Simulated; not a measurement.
```cif
data_structure
_symmetry_space_group_name_H-M 'P 1'
_symmetry_Int_Tables_number 1
_cell_length_a 4.4506
_cell_length_b 4.4506
_cell_length_c 11.3998
_cell_angle_alpha 90.000
_cell_angle_beta 90.000
_cell_angle_gamma 120.000
_cell_volume 195.56
loop_
_atom_site_label
_atom_site_type_symbol
_atom_site_fract_x
_atom_site_fract_y
_atom_site_fract_z
_atom_site_occupancy
Mg1 Mg 0.00000 0.00000 0.25000 1
Mg2 Mg 0.66667 0.33333 0.58333 1
Mg3 Mg 0.33333 0.66667 0.91667 1
Mg4 Mg 0.66667 0.33333 0.08333 1
Mg5 Mg 0.33333 0.66667 0.41667 1
Mg6 Mg 0.00000 0.00000 0.75000 1
Si1 Si 0.00000 0.00000 0.00000 1
Si2 Si 0.66667 0.33333 0.33333 1
Si3 Si 0.33333 0.66667 0.66667 1
```

Space group R-3m; changed on purpose from its base cell (equal xy, yz and zx shear strains of +3 %, PAW files).

Level of theory: DFT, PBEsol, PAW with the program's default frozen-core files, scalar-relativistic.

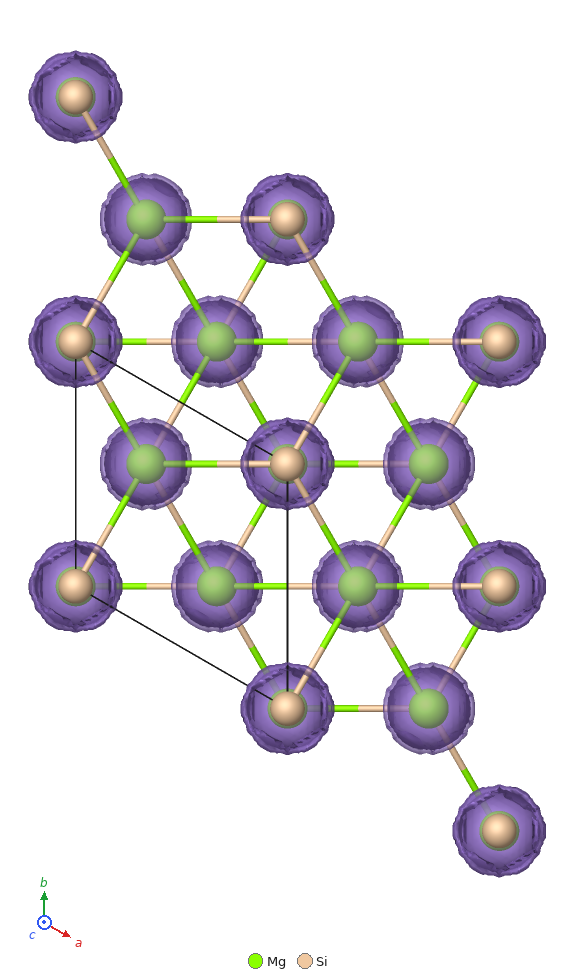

Mg2Si. Isosurface of the valence charge density (pseudo) at 0.4 e/Å³ (purple), seen along the c axis. Sticks mark near contacts.

Question: Which contacts does the surface bridge?

Answer: At this value the density breaks into separate islands; it holds about 65 % of the electrons treated as valence (semicore included). It bridges none of the near contacts. It is pinched off along the sampled Mg–Si (2.74 Å) and Mg–Si (2.85 Å) contacts. On the grid the lowest density along these lines, outside the cores, is 0.17 e/Å³ (Mg–Si, 2.74 Å) and 0.15 e/Å³ (Mg–Si, 2.85 Å).

Cost: the run behind this (3 atoms in its input) took 8.1 s of wall time on one thread of Arm Neoverse V1, with a peak memory of 0.38 GiB. Launch command: `dft run input.yaml --threads 1 --pin off --max-ram 6144MiB --backend cpu --events-out ev --progress --plain --runs-dir out`. The host was shared, and the program was a development build.
